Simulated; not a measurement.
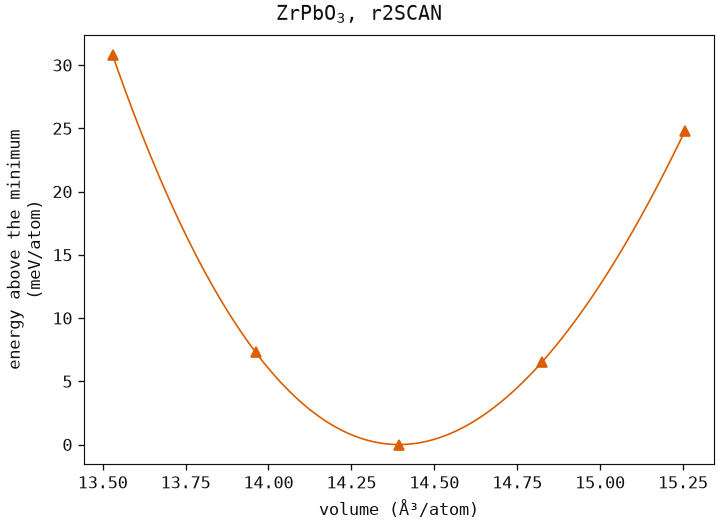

Plotted: energy above the minimum against volume for ZrPbO₃, space group Pm-3m (No. 221).

Starting cell:
```yaml
crystal:
  lattice:
    - [4.15955, 0.00000, 0.00000]
    - [0.00000, 4.15955, 0.00000]
    - [0.00000, 0.00000, 4.15955]
  atoms:
    - { symbol: Zr, position: [0.00000, 0.00000, 0.00000] }
    - { symbol: Pb, position: [0.50000, 0.50000, 0.50000] }
    - { symbol: O, position: [0.50000, 0.00000, 0.00000] }
    - { symbol: O, position: [0.00000, 0.00000, 0.50000] }
    - { symbol: O, position: [0.00000, 0.50000, 0.00000] }
```

Method: third-order Birch-Murnaghan fit to density functional energies at scaled volumes of the given relaxed cell, shape and atoms relaxed at each volume (as far as symmetry leaves them free); energies count from the fitted minimum; plane waves with PAW datasets, Γ-centred k mesh. Level: r2SCAN, no spin polarisation.

| setting | value |
| --- | --- |
| wave cutoff | 500 eV |
| k mesh | 6×6×6 |
| occupations | Gaussian |
| smearing width | 0.02 eV |

From this curve and the settings, what does the calculation give for the pressure and gap on the k mesh at the same points?

The pressure falls from 12.06 GPa at volume 13.530 Å³/atom to −8.75 GPa at 15.257 Å³/atom, and changes sign near 14.39 Å³/atom. The gap on the k mesh stays open and runs from 2.914 eV at volume 13.530 Å³/atom to 2.659 eV at 15.257 Å³/atom.

```csv
volume (Å³/atom),pressure (GPa),gap on the k mesh (eV)
13.530,12.06,2.914
13.962,5.55,2.901
14.394,0.00,2.851
14.825,-4.73,2.752
15.257,-8.75,2.659
```

Wall time of the runs with 5 atoms in the input, where recorded: r2SCAN single point (4 runs), 5 to 7.1 s each; r2SCAN cell relaxation, 28 s. They ran on one thread of Arm Neoverse V2. Launch command: `dft run input.yaml --threads 1 --pin off --max-ram 2560MiB --backend cpu --events-out ev --progress --plain --runs-dir out`. This isn't a like-for-like benchmark. The hosts were shared with other jobs. The program was a development build.
